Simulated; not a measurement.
System: BiSBr.

Input file:

```
crystal:
  lattice:
    - [8.2325354461, 0.0, 0.0]
    - [0.0, 4.0610003287, 0.0]
    - [0.0, 0.0, 9.8242212636]
  atoms:
    - { symbol: Bi, position: [0.8635649213, 0.25, 0.8679997295] }
    - { symbol: Bi, position: [0.1364350787, 0.75, 0.1320002705] }
    - { symbol: Bi, position: [0.3635649213, 0.25, 0.6320002705] }
    - { symbol: Bi, position: [0.6364350787, 0.75, 0.3679997295] }
    - { symbol: S, position: [0.8343136593, 0.75, 0.0514823385] }
    - { symbol: S, position: [0.6656863407, 0.25, 0.5514823385] }
    - { symbol: S, position: [0.3343136593, 0.75, 0.4485176615] }
    - { symbol: S, position: [0.1656863407, 0.25, 0.9485176615] }
    - { symbol: Br, position: [0.9886542237, 0.25, 0.3254495758] }
    - { symbol: Br, position: [0.5113457763, 0.75, 0.8254495758] }
    - { symbol: Br, position: [0.4886542237, 0.25, 0.1745504242] }
    - { symbol: Br, position: [0.0113457763, 0.75, 0.6745504242] }
kpoints:
  mp_grid: { grid: [4, 8, 4] }
  band_path:
    path:
      - [0.0, 0.0, 0.0]
      - [0.5, 0.0, 0.0]
      - [0.5, 0.5, 0.0]
      - [0.0, 0.5, 0.0]
      - [0.0, 0.0, 0.5]
      - [0.5, 0.0, 0.5]
      - [0.5, 0.5, 0.5]
      - [0.0, 0.5, 0.5]
    npoints: 1
hamiltonian:
  xc: r2scan
  dispersion: rvv10
scf:
  occupations: { method: fermi_dirac, width: 0.03 }
  n_extra_bands: 7
output:
  forces: true
  stress: true
  eigenvalues: true
  write_density: true
  write_potential: true
  elf: true
  volumetric_format: npy
```

Command:

```sh
dft run input.yaml --threads 4 --pin off --max-ram 4608MiB --backend cpu --events-out ev --progress --plain --runs-dir out
```

Below, planes, directions and counts refer to the conventional cell (a = 8.23 Å, b = 4.06 Å, c = 9.82 Å, α = 90.00°, β = 90.00°, γ = 90.00°).

Space group Pnma; a cell that goes back to a database of computed crystals (as listed there, or changed since), not necessarily the ambient phase; started from the database structure prototype, which need not be the ambient phase.

Method: DFT, r2SCAN+rVV10, plane waves, PAW.

Question: What will maps of the valence pseudo-density and electron localisation function show?

Answer: Bi–S (2.61 Å): ρ is about 0.48 e/Å³ halfway; the ELF peaks at about 0.85 in the valence shell of S, 0.8 Å from its nucleus, and is about 0.50 at the midpoint.

Question: Does the calculation make it a metal, or give it a gap?

Answer: It is gapped, with a Kohn–Sham gap of 2.3 eV at the computed k-points, an upper bound to the gap of this method.

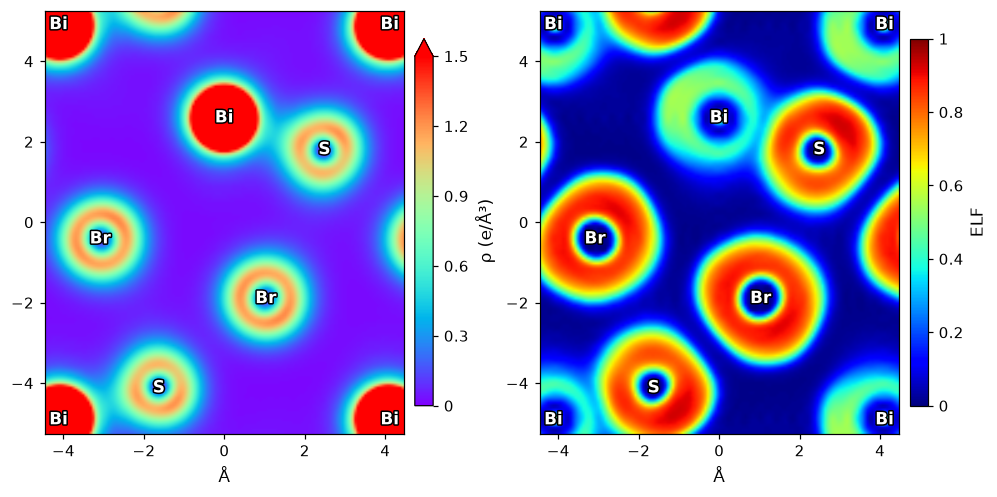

Computed valence pseudo-density and electron localisation function on the (010) plane of the conventional cell, in this order. 

Core electrons are frozen (PAW), and the valence fields are smoothed inside the atomic spheres.

The r2SCAN+rVV10 single point behind this (12 atoms in its input) took 49 s (wall time) on 4 threads of Arm Neoverse V1, with a peak memory of 2.2 GiB. The host was shared, so the time is rough. The program was a development build.
